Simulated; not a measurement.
TiO

Input file:

```
crystal:
  lattice:
    - [4.989087772, 0.0, 0.0]
    - [-2.494543886, 4.3206767523, 0.0]
    - [0.0, 0.0, 2.87331344]
  atoms:
    - { symbol: Ti, position: [0.6666666667, 0.3333333333, 0.5] }
    - { symbol: Ti, position: [0.3333333333, 0.6666666667, 0.5] }
    - { symbol: Ti, position: [0.0, 0.0, 0.0] }
    - { symbol: O, position: [0.60555924, 0.60555924, 0.0] }
    - { symbol: O, position: [0.39444076, 0.0, 0.0] }
    - { symbol: O, position: [0.0, 0.39444076, 0.0] }
basis:
  ecutwfc: 420
kpoints:
  mp_grid: { grid: [12, 12, 14] }
hamiltonian:
  xc: pbesol
scf:
  occupations: { method: gaussian, width: 0.1 }
output:
  forces: true
  stress: true
  eigenvalues: true
  write_density: true
  write_potential: true
  elf: true
  volumetric_format: npy
```

Command:

```sh
dft run input.yaml --threads 1 --pin off --max-ram 2560MiB --backend cpu --events-out ev --progress --plain --runs-dir out
```

Below, planes, directions and counts refer to the conventional cell (a = 4.99 Å, b = 4.99 Å, c = 2.87 Å, α = 90.00°, β = 90.00°, γ = 120.00°).

Space group P-62m; a cell that goes back to a database of computed crystals (as listed there, or changed since), not necessarily the ambient phase; computed pressure about −6 GPa in this cell; computed without spin polarisation.

The calculation used DFT PBEsol, scalar-relativistic, plane waves, PAW.

In a PAW calculation such maps are meaningful between the atoms, not at the nuclei.

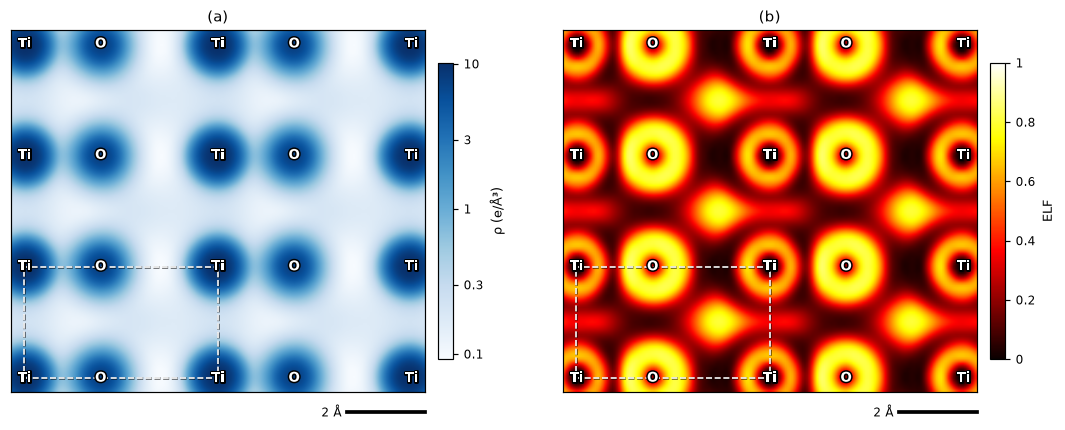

Figure 1. (a) valence electron density; (b) ELF on the (010) plane of the conventional cell.

What do the fields say about this system?

Answer.
- The plane passes through Ti and O nuclei.
- Ti–O (1.97 Å): ρ at the midpoint is about 0.69 e/Å³; the ELF peaks at about 0.85 in the valence shell of O, 0.6 Å from its nucleus, and is about 0.20 at the midpoint: no localised pair shows between them.
- Ti–Ti (2.87 Å): the density is about 0.22 e/Å³ at the midpoint; the ELF is about 0.35 at the midpoint.
- Between the atoms the lowest density in this plane is 0.09 e/Å³.
- The ELF has a maximum of about 0.80 in the space between the atoms, 1.9 Å from four Ti atoms, on no atom or two-centre bond.
- The features right at Ti lie inside the PAW spheres, where the map follows smoothed inner orbitals and isn't to be read closely.

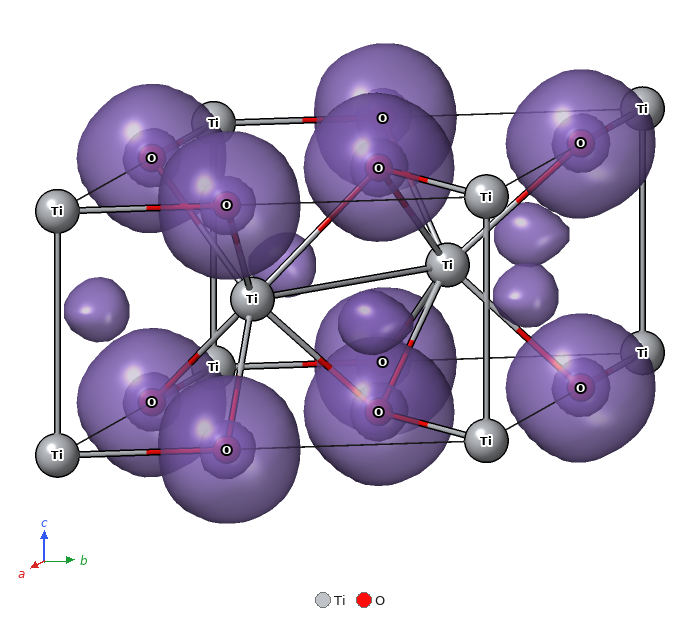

Figure 2. Isosurface of the ELF at 0.65 (purple), seen slightly off an axis. Only the valence region is drawn (cores and ρ < 0.01 e/Å³ removed). Sticks mark near contacts.

Describe the localisation domains.

Answer. At this value the surface marks out three regions wrapped around O (the valence shell of each) and three pockets between the atoms, centred on no nucleus (multi-centre or interstitial), counted in one cell of 6 atoms. Any copies at cell faces, edges or corners count once.

Does the calculation make it a metal, or give it a gap?

Answer. It has no gap at the Fermi level in this calculation; for some compounds with open d or f shells that is a failure of the functional, or of the magnetic order tried, and not a property.

Cost: the PBEsol single point behind this (6 atoms in its input) took 67 s (wall time) on one thread of Intel Xeon at 2.5 GHz (Skylake/Cascade Lake), with a peak memory of 0.5 GiB. The host was shared with other jobs. The program was a development build.
